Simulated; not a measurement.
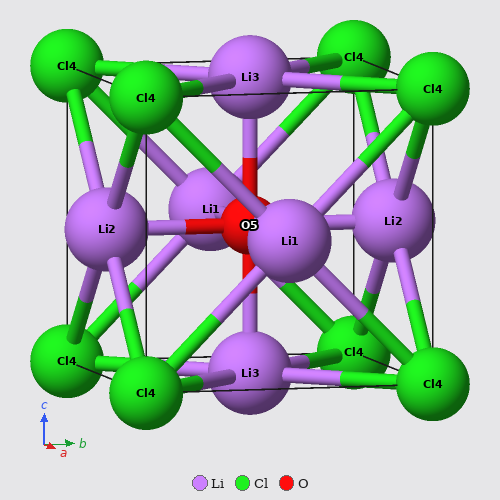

The system is Li₃ClO (Pm-3m, No. 221; 5 atoms in the cell); the picture shows the reference structure. 
- The cell is strained homogeneously, by one strain along x and y and another along z, with fractional coordinates fixed (x, y and z along the cube axes).
- The first coordinate is: strain along x and y; the second: strain along z.
- The scan uses a 5 × 5 grid. At 1 point there is no value.
- Points are written as (first, second).
- Energies: meV/atom, counted from the unstrained cell.
- The reference cell is the one listed in the database, not relaxed at this level.
- All numbers below come from an electronic-structure code, DFT PBEsol, scalar-relativistic, plane waves, PAW. Settings: cutoff 420 eV, k-mesh 6×6×6, gaussian smearing 0.05 eV, no spin polarisation.

Its coordinates:

```yaml
crystal:
  lattice:
    - [3.90834, 0.00000, 0.00000]
    - [0.00000, 3.90834, 0.00000]
    - [0.00000, 0.00000, 3.90834]
  atoms:
    - { symbol: Li, position: [0.00000, 0.50000, 0.50000] }
    - { symbol: Li, position: [0.50000, 0.00000, 0.50000] }
    - { symbol: Li, position: [0.50000, 0.50000, 0.00000] }
    - { symbol: Cl, position: [0.00000, 0.00000, 0.00000] }
    - { symbol: O, position: [0.50000, 0.50000, 0.50000] }
```

Range: strain along x and y from −8 to 8 %; strain along z from −8 to 8 %.

Predict the map.

Answer. The lowest grid point is at (0 %, −4 %), −2.3 meV/atom from the unstrained cell. The bottom of the well lies between grid points, at about (−2 %, −2 %), about 2.9 meV/atom lower on the interpolated surface. It is the only kind of minimum in the scanned range. The highest grid point, (8 %, 8 %), lies 128 meV/atom above the lowest. Round the minimum the valley is somewhat tilted: raising strain along x and y shifts the best value of strain along z downwards (coupling k₁₂/√(k₁₁k₂₂) about 0.4). The gap on the k-mesh is 4.6 eV at the lowest point and runs from 3.4 to 4.9 eV over the map.

```
strain along z ↓, strain along x and y →  −8  −4   0   4    8
                                       8  39  16  31  70  126
                                       4  34   4  12   –   97
                                       0  37  −1   0  28   74
                                      −4  51   4  −2  19   59
                                      −8  82  25  10  24   59
```

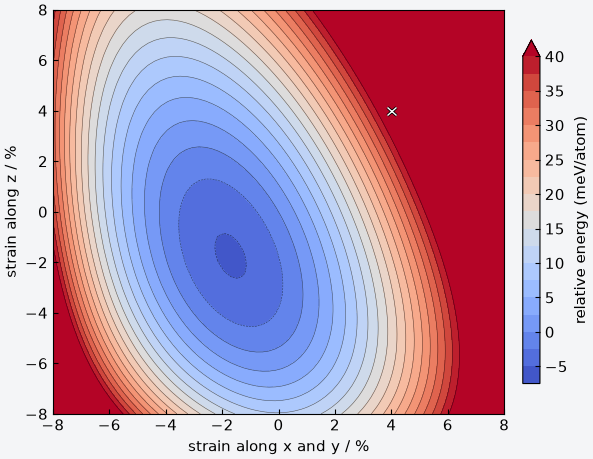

The picture shows filled contours, crosses at grid points without a value, one colour for all values above the top of the scale. Between grid points the surface is interpolated.
